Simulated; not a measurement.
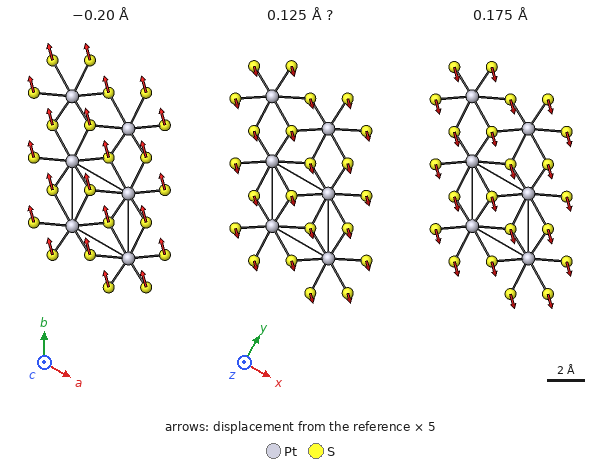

A scan of a crystal of PtS2 (P-3m1): the whole S sublattice is shifted rigidly, along Cartesian [1 -1 0], all else fixed. A ball-and-stick model of the cell of the calculation, repeated 1 × 2 × 1 with one cell outlined, seen along the c axis. Red arrows: displacements from the reference.

The calculation used DFT PBEsol, scalar-relativistic, plane waves, PAW. (plane-wave cutoff 420 eV; k-point mesh 12 × 12 × 8; occupations gaussian; smearing width 0.05 eV; no spin polarisation). Energies (free energies at the smearing named) are counted from the cell as listed in its source, which wasn't relaxed.

```json
{"displacement (Å)": "−0.200", "energy change (meV/cell)": "317"}
{"displacement (Å)": "−0.100", "energy change (meV/cell)": "79"}
{"displacement (Å)": "0.000", "energy change (meV/cell)": "0"}
{"displacement (Å)": "0.050", "energy change (meV/cell)": "20"}
{"displacement (Å)": "0.125", "energy change (meV/cell)": "?"}
{"displacement (Å)": "0.150", "energy change (meV/cell)": "178"}
{"displacement (Å)": "0.175", "energy change (meV/cell)": "242"}
```

**One row is withheld. What is its energy?**

A straight line between the two neighbours gives 138 meV/cell. A cubic through the four nearest rows (0.000, 0.050, 0.150, 0.175) gives, with Lagrange weights, (−0.0714)(0) + (0.2500)(20) + (1.2500)(178) + (−0.4286)(242) = 124 meV/cell. The calculation gives 123 meV/cell, so the cubic is 1 meV/cell too high and the straight line 15 meV/cell too high, as the curve bends upwards here.

The whole profile:

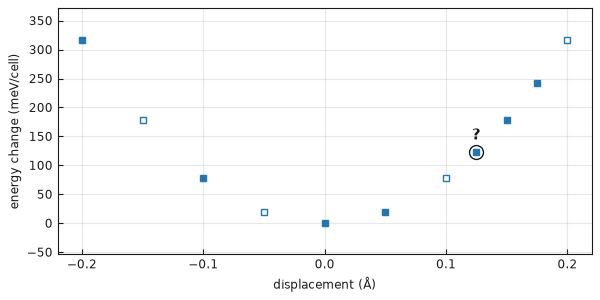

Limits of the set-up: without a dispersion correction the spacing of layers or molecules that only dispersion holds together is unreliable.

Timing: 7 of the runs behind this (PBEsol single point; inputs of 3 atoms) took 9.3 to 63 s of wall time each (median 62 s), on one thread of Arm Neoverse V1. Launch command: `dft run input.yaml --threads 1 --pin off --max-ram 2560MiB --backend cpu --events-out ev --progress --plain --runs-dir out`. The hosts were shared, and the program was a development build.
